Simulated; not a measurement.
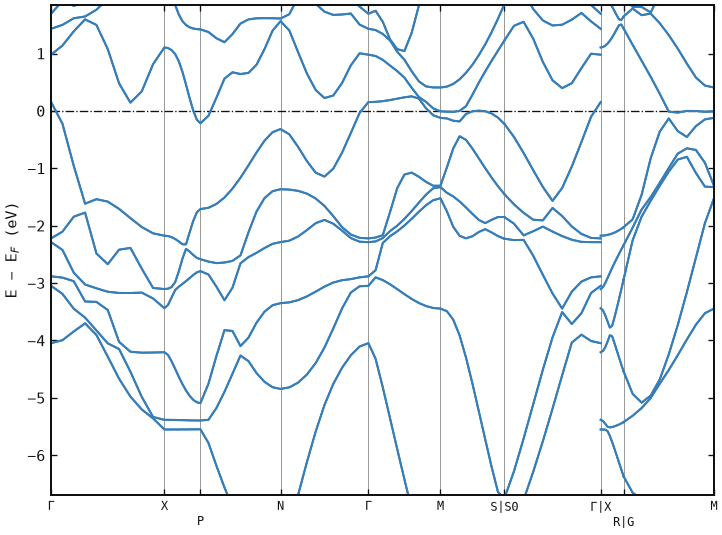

Band structure. Energies are counted from the Fermi level.

Which Bravais lattice do the labels of the path belong to?

Answer. A body-centred tetragonal lattice: the path Γ–X–P–N–Γ–M–S|S0–Γ|X–R|G–M runs through the special points of its Brillouin zone.

Input of the run:

```
crystal:
  lattice:
    - [-1.9205995331, 1.9205995331, 4.2700989619]
    - [1.9205995331, -1.9205995331, 4.2700989619]
    - [1.9205995331, 1.9205995331, -4.2700989619]
  atoms:
    - { symbol: Ta, position: [0.5, 0.5, 0.0] }
    - { symbol: Al, position: [0.0, 0.0, 0.0] }
    - { symbol: Al, position: [0.75, 0.25, 0.5] }
    - { symbol: Al, position: [0.25, 0.75, 0.5] }
basis:
  ecutwfc: 420
  ecutrho_ratio: 4
kpoints:
  mp_grid: { grid: [10, 10, 10] }
  band_path:
    path:
      - [[0.0, 0.0, 0.0], [0.0, 0.0, 0.5], [0.25, 0.25, 0.25], [0.0, 0.5, 0.0], [0.0, 0.0, 0.0], [0.5, 0.5, -0.5], [0.30057522, 0.69942478, -0.30057522]]
      - [[-0.30057522, 0.30057522, 0.30057522], [0.0, 0.0, 0.0]]
      - [[0.0, 0.0, 0.5], [-0.10115044, 0.10115044, 0.5]]
      - [[0.5, 0.5, -0.10115044], [0.5, 0.5, -0.5]]
    npoints: 10
hamiltonian:
  xc: pbe
scf:
  occupations: { method: gaussian, width: 0.05 }
output:
  forces: true
  stress: true
  eigenvalues: true
  populations: true
  eigenstates:
    nscf_kmesh: { grid: [16, 16, 16] }
    de_dk: true
    e_range: [-2.5, 2.5]
  write_density: true
  write_potential: true
  elf: true
  volumetric_format: npy
magnetization:
  noncollinear: true
  spin_orbit: true
```

Run as:
```bash
dft run input.yaml --threads 8 --pin off --max-ram 15360MiB --backend cpu --events-out ev --progress --plain --runs-dir out
```

Metal, semiconductor or insulator?

Answer. A metal: 4 spinor bands cross the Fermi level along this path (the two partners of a degenerate pair count as two).

By band count a gap could open at this filling. What closes it?

Answer. The last band that the electron count would fill rises to 0.25 eV above the Fermi level between Γ and M, leaving holes there, and the next band dips to 0.21 eV below it at P, holding electrons: an overlap of 0.47 eV.

Time and hardware: the PBE single point with spin-orbit coupling behind this (4 atoms in its input) took 25 s (wall time) on 8 threads of Arm Neoverse V2, with a peak memory of 1.1 GiB. The host was shared, and the program was a development build.
